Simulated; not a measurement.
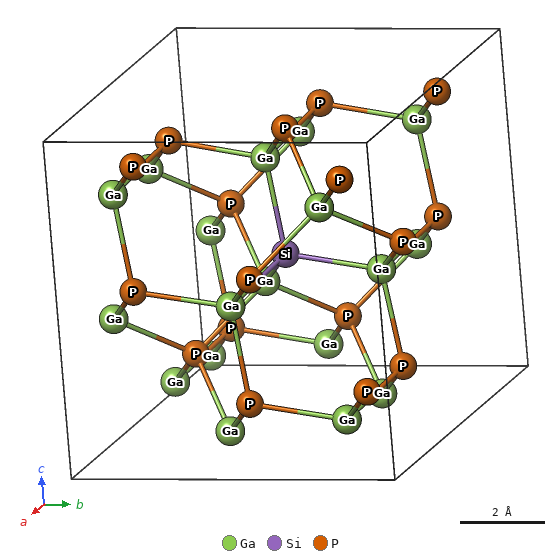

An orthographic ball-and-stick view of the structure, from a general direction. The frame is the supercell; atoms at its boundary are shown with their periodic copies. The host is GaP, in a cell of 36 sites, and the cell carries a charge of -1.

Question: Where does the cell differ from the host, and how?

Answer: Silicon on a phosphorus site (a substitutional impurity). It is bonded to four Ga in a tetrahedral arrangement at about 2.4 Å.

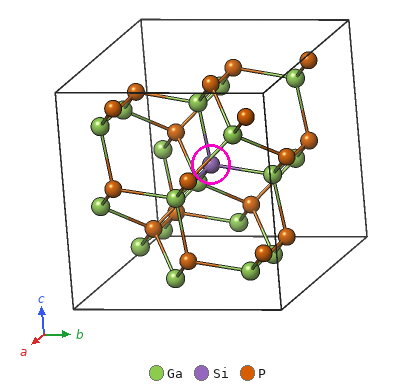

The same cell with a ring at the defect's site.

The atoms were relaxed in the host's cell with DFT PBE, scalar-relativistic, plane waves, PAW.

Run time: the PBE relaxation behind this took 92 s of wall time on 4 threads of Intel Xeon Platinum 8259CL (Skylake/Cascade Lake). Shared machine; development build.
